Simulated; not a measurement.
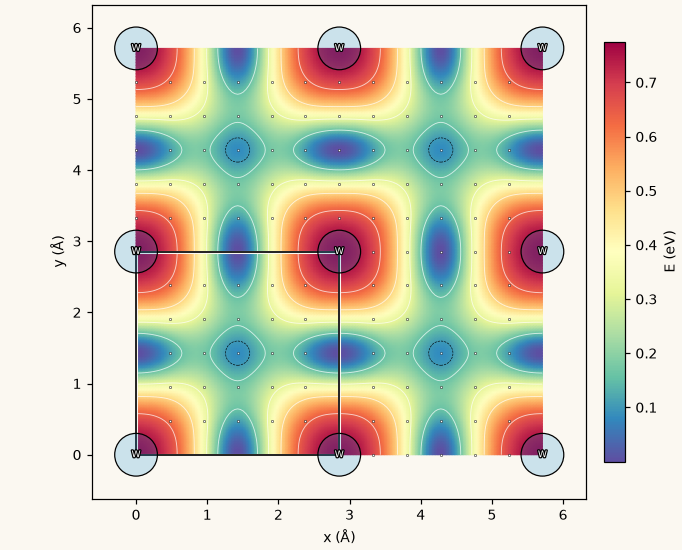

O on a W(100) slab cut from the Fm-3m phase, its upper half relaxed before the scan (12 atoms of substrate and one adsorbate in a 2 × 2 cell). O is moved over the surface cell; relaxed at each place: the height of the adsorbate's atoms; substrate rigid; the origin of the map has the adsorbate above W9. Places are given modulo a cell vector. The map is drawn in real space over the plane of the surface. The grid has 6 × 6 points; 10 points were computed and 26 follow by symmetry. Places are given in fractions of the 1 × 1 surface cell. All energies are given in eV relative to the lowest grid point. The runs have no spin polarisation; a magnetic state may lie lower. Computed with an electronic-structure code, DFT PBE, scalar-relativistic, plane waves, PAW. Settings: cutoff 420 eV, k-mesh 5×5×1, gaussian smearing 0.1 eV, no spin polarisation.

Drawn: a smooth colour map with a few white contour lines, dots at the grid points, labelled circles for the atoms of the top layer and small ones for the second layer, the outline of one cell of the 2 × 2 shown. Between grid points the surface is interpolated.

The lowest grid point is at a bridge site between two W atoms, (0/6, 3/6) of the cell vectors; the map holds 2 wells of about this depth. A higher local minimum lies near a fourfold hollow over a second-layer W atom, (3/6, 3/6) of the cell vectors (0.08 eV above the lowest at that grid point). The highest grid point, the top site over a surface W atom, (0/6, 0/6) of the cell vectors, lies 0.78 eV above the lowest. On the interpolated surface the easiest way out of the lowest well to the well at a fourfold hollow over a second-layer W atom, (3/6, 3/6) of the cell vectors passes a barrier of about 0.18 eV. At the lowest point the adsorbate has 2 W at 1.97 Å as nearest neighbours, at the highest 1 W at 1.76 Å. Its relaxed height above the top atom is 1.35 Å at the lowest and 1.76 Å at the highest point.

The system is changed to O on a Rh(100) slab cut from the Fm-3m phase, its upper half relaxed before the scan (12 atoms of substrate and one adsorbate in a 2 × 2 cell); all else is set up alike.

**How does the landscape change?**

The minimum (interpolated where it lies between grid points) moves from a bridge site between two W atoms, (0/6, 3/6) of the cell vectors to a fourfold hollow over a second-layer Rh atom, (3/6, 3/6) of the cell vectors. The span from the lowest to the highest grid point grows from 0.78 to 0.92 eV. The easiest pass out of the lowest well stays at about 0.18 eV. In the new map: at the lowest point the adsorbate has 4 Rh at 2.17 Å as nearest neighbours, at the highest 1 Rh at 1.75 Å. Its relaxed height above the top atom is 1.02 Å at the lowest and 1.75 Å at the highest point.

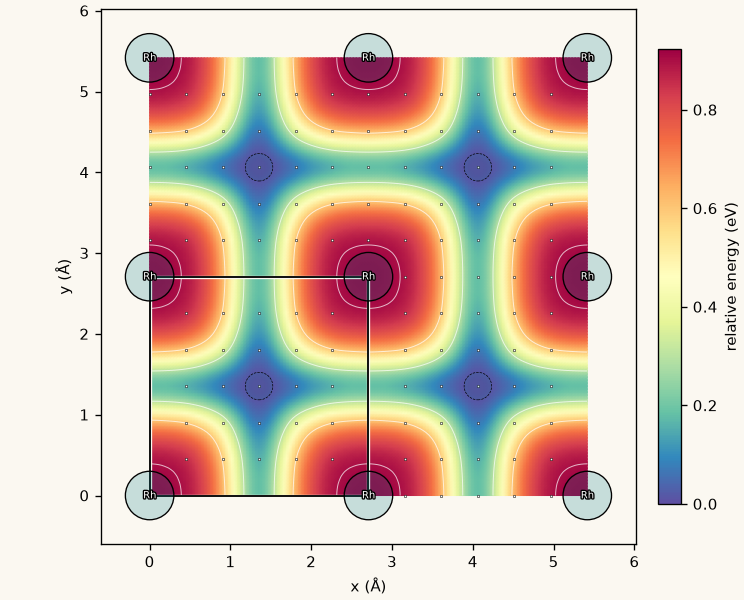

The map after the change, on a colour scale of its own. The picture shows a smooth colour map with a few white contour lines, dots at the grid points, labelled circles for the atoms of the top layer and small ones for the second layer, the outline of one cell of the 2 × 2 shown. Between grid points the surface is interpolated.

PAW datasets: the set soft_1.

Timing: of two timed runs behind this (inputs of 13 atoms), the shorter needed 8.6 min of wall time and the longer 19 min, on 4 threads of Arm Neoverse N1 or Intel Xeon Platinum 8259CL (Skylake/Cascade Lake). Launch command: `dft run input.yaml --threads 4 --pin off --max-ram 12288MiB --backend cpu --events-out ev --progress --plain --runs-dir out`. The hosts were shared, and the program was a development build.
